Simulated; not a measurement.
Cs

```xyz
2
Lattice="-3.3050 0.0000 -4.3258 -2.8558 0.0000 4.6383 0.0000 9.0018 0.0000" Properties=species:S:1:pos:R:3 pbc="T T T"
Cs   -1.6525    4.5009   -2.1629
Cs   -1.4279    0.0000    2.3192
```

Space group Fmmm (the run itself found C2/m); a cell that goes back to a database of computed crystals (as listed there, or changed since), not necessarily the ambient phase.

Method: DFT r2SCAN, scalar-relativistic, plane waves, PAW.

Question: Predict the valence pseudo-density and electron localisation function between the atoms.

Answer: Cs–Cs (5.45 Å): ρ at the midpoint is about 0.01 e/Å³; the ELF is about 0.10 at the midpoint: no localised pair shows between them.

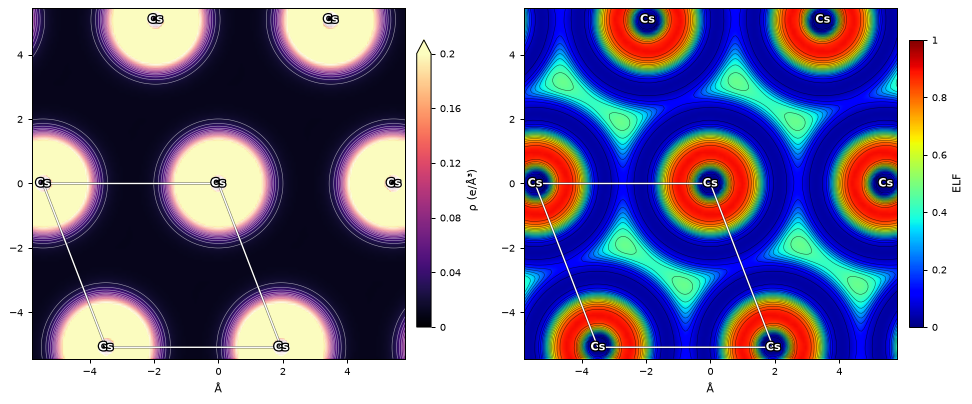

Computed valence pseudo-density and electron localisation function on the (001) plane of the calculation cell, in this order. 

Timing: the r2SCAN single point behind this (2 atoms in its input) took 59 s of wall time on one thread of Arm Neoverse V1, with a peak memory of 1 GiB. The host was shared, so the time is rough. The program was a development build.
